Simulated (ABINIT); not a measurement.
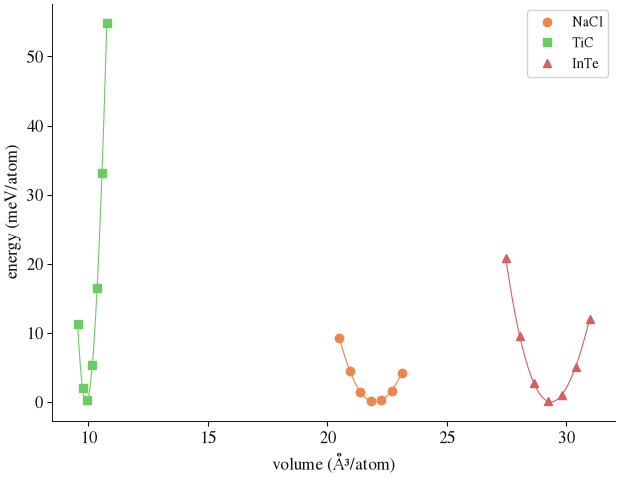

The figure shows the energy against volume, with one curve for each compound, for InTe, NaCl and TiC (all in space group Fm-3m (No. 225)).

How it was computed, with ABINIT 10.8.3: plane-wave DFT, no spin polarisation; energies at scaled volumes of the given cell, shape and fractions fixed, counted from the fit's minimum, third-order Birch-Murnaghan fit. Level: PBEsol.

occupations Fermi–Dirac; smearing width 0.05 eV; potentials PseudoDojo NC SR PBEsol v0.4.1 standard.

Settings that differ: NaCl: wave cutoff 1200 eV, k mesh 8×8×8; TiC: wave cutoff 1140 eV, k mesh 11×11×11; InTe: wave cutoff 1090 eV, k mesh 8×8×8.

**Order the curves by fitted equilibrium volume, smallest first.**

TiC 9.902, NaCl 21.995, InTe 29.353 Å³/atom.

**Order the curves by fitted bulk modulus, smallest first.**

NaCl 25.8, InTe 48.0, TiC 267.9 GPa.

Note: pressures at fixed basis lie under the slope of the energies.

Timing: 3 timed runs behind this (PBEsol equation of state; inputs of 2 atoms) took 79 s to 3.6 min of wall time each, on 1 to 4 threads or MPI ranks of various AMD EPYC, Arm Neoverse and Intel Xeon processors. The hosts were shared with other jobs, which can slow a run.
